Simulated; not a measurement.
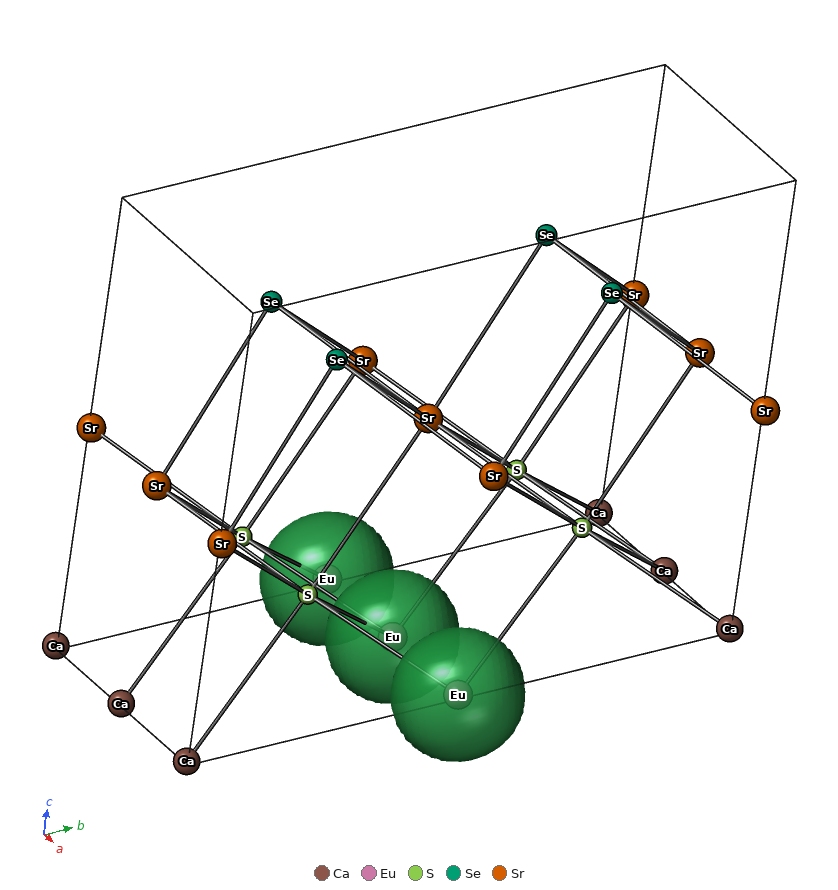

Figure 1: Sr2CaEuSe2S2. Isosurface of the spin density (up minus down) at +0.15 e/Å³ (green), seen slightly off an axis. Sticks mark near contacts.

No Hubbard U on the f states and no spin–orbit coupling; spin-polarised.

All numbers below come from an electronic-structure code, DFT PBE, scalar-relativistic, plane waves, PAW.

Core electrons are frozen (PAW), and the valence fields are smoothed inside the atomic spheres.

### Describe the spin distribution.

The largest spin moments sit on Eu: +6.8 μB (×2) in one cell of 16 atoms: parallel moments (a ferromagnetic arrangement) in this solution. The cell of the calculation (16 atoms) carries 14.0 μB of net spin moment.

Timing: the PBE cell relaxation behind this (16 atoms in its input) took 4.8 min (wall time) on 8 threads of Arm Neoverse V2, with a peak memory of 3.1 GiB. The host was shared, and the program was a development build.
